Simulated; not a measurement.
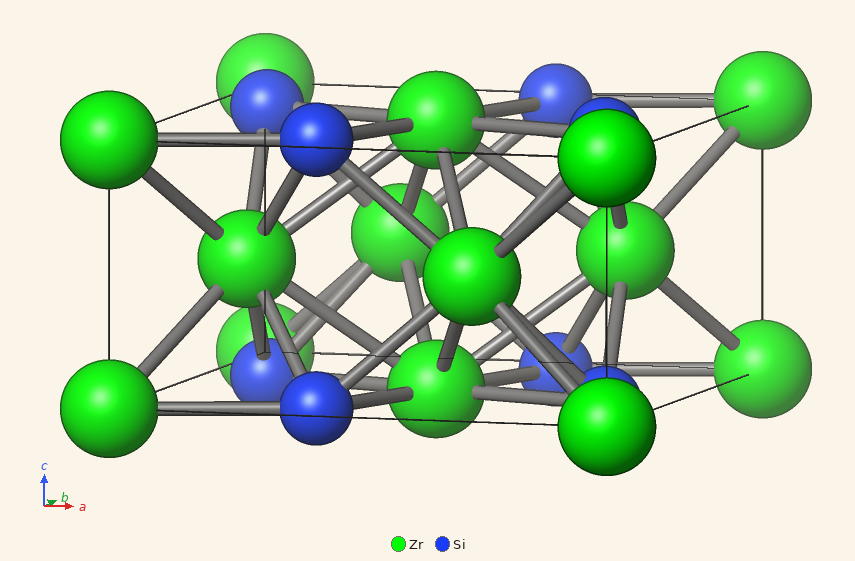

Structure drawing (ball-and-stick), viewed slightly off an axis. One conventional unit cell is framed, with atoms on its boundary repeated. Cell: a = 7.12 Å, b = 7.12 Å, c = 3.69 Å, α = 90.00°, β = 90.00°, γ = 90.00°.

Provenance: a structure listed in the Materials Project. Earlier steps of the study may have refined or changed the cell and positions. It went into a calculation with the program.

Q: What can be read from this drawing?

A: Its composition is Zr3Si2. Its lattice is primitive tetragonal, its space group P4/mbm (No. 127). With Z = 2, the cell contains 6 Zr, 4 Si. Counting atoms within bonding range gives coordination numbers of Zr 10 to 12 (mean 10.7) and Si 9. Some metal-metal contacts may not be counted.

Results below were computed with DFT PBE, scalar-relativistic, plane waves, PAW; the settings were an energy cutoff of 420 eV, a 6×6×10 k-point grid, Gaussian smearing of 0.1 eV, no spin polarisation.

Q: Is the electronic structure metallic or gapped?

A: No gap: in this calculation bands cross the Fermi level.

Q: What net charge does each kind of atom have (Bader)?

A: Zr +0.82 to +1.09 e; Si -1.50 e.

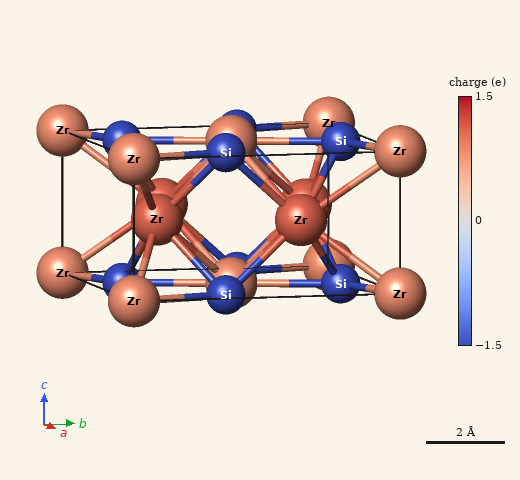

The atoms coloured by those charges. The run's cell of 10 atoms is drawn.

Q: Do the forces and the stress vanish for this geometry?

A: Yes. All forces vanish to within 0.01 eV/Å. The pressure is 0.0 GPa, close to zero.

The PBE single point behind this (10 atoms in its input) took 3.9 min (wall time) on one thread of AMD EPYC 7R43 (Zen 3), with a peak memory of 1.2 GiB. Launch command: `dft run input.yaml --threads 1 --pin off --max-ram 2560MiB --backend cpu --events-out ev --progress --plain --runs-dir out`. The host was shared, and the program was a development build.
